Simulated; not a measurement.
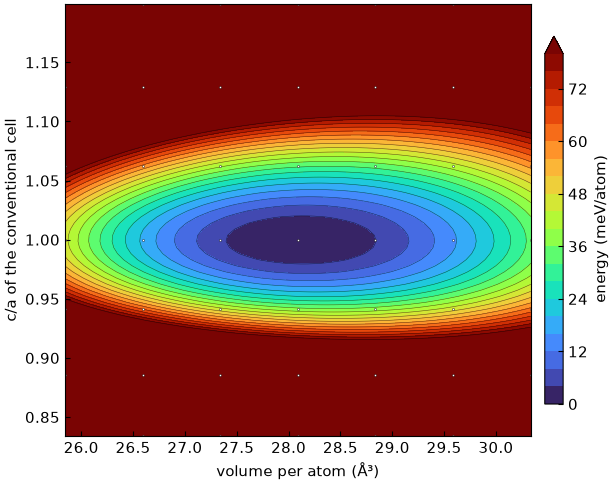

YTe (Fm-3m, No. 225; 2 atoms in the cell). The energy is mapped over volume and the cell's shape. First axis: volume per atom. Second axis: c/a of the conventional cell. Nothing is relaxed (symmetry fixes all fractional coordinates). The grid has 7 × 7 points. Points are written as (first, second). All energies are given in meV/atom relative to the lowest grid point. Method: DFT PBEsol, scalar-relativistic, plane waves, PAW. Settings: cutoff 420 eV, k-mesh 14×14×14, gaussian smearing 0.15 eV, no spin polarisation.

Drawn: filled contours, dots at the grid points, one colour for all values above the top of the scale. Between grid points the surface is interpolated.

Q: Where is the minimum, and how stiff is the well along each coordinate?

A: The interpolated minimum is at volume per atom ≈ 28.09 Å³, c/a of the conventional cell ≈ 1.000. The curvatures there are about 0.031 eV/(Å³)² and 38 eV, with a cross term of about 0 eV/Å³ (per cell of 2 atoms). Round the minimum the two coordinates are nearly uncoupled.

Time and hardware: the run behind this (2 atoms in its input) took 3.2 min of wall time on one thread of AMD EPYC 9R45 (Zen 5). Launch command: `dft run input.yaml --threads 1 --pin off --max-ram 2048MiB --backend cpu --events-out ev --progress --plain --runs-dir out`. The host was shared, so the time is rough. The program was a development build.
